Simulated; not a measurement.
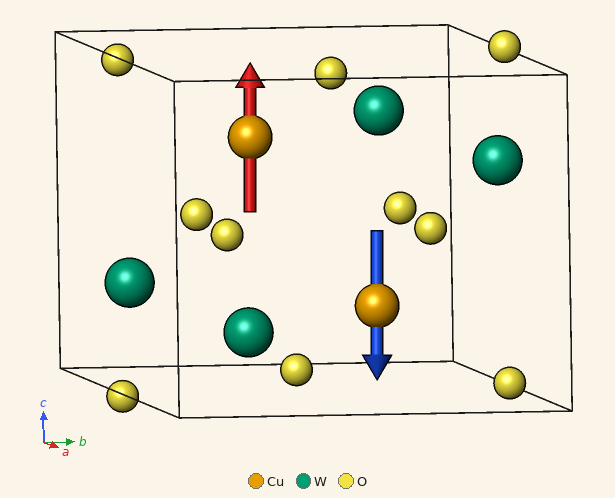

Shown here is a spheres-only view of the crystal, taken slightly off an axis. The box is the simulation cell; atoms on or close to its faces, edges and corners are drawn wherever they repeat. Arrows are the site magnetic moments above 0.25 μB (those induced on non-metal atoms are left out); longer means larger, and red and blue are up and down (without spin-orbit coupling the axis itself is arbitrary).

This is the lowest state found for CuWO4. Level of theory and settings: DFT, PAW plane waves, PBE, plane waves to 420 eV, a 4×3×4 sampling of the Brillouin zone, Gaussian smearing of 0.12 eV, collinear spins.

Read the magnetic state from the picture.

Answer. Antiferromagnetic (within this cell). Site moments: 1 Cu +0.6 μB and 1 Cu −0.6 μB. The net spin moment of the whole cell is 0.0 μB.

The structure is a measured structure from the Crystallography Open Database, scaled to 104.8 % of the listed volume; no relaxation was done. A calculation with the program used it as input.

Run time: the run behind this (12 atoms in its input) took 24 s on 2 threads (processor not recorded). The program was a development build.
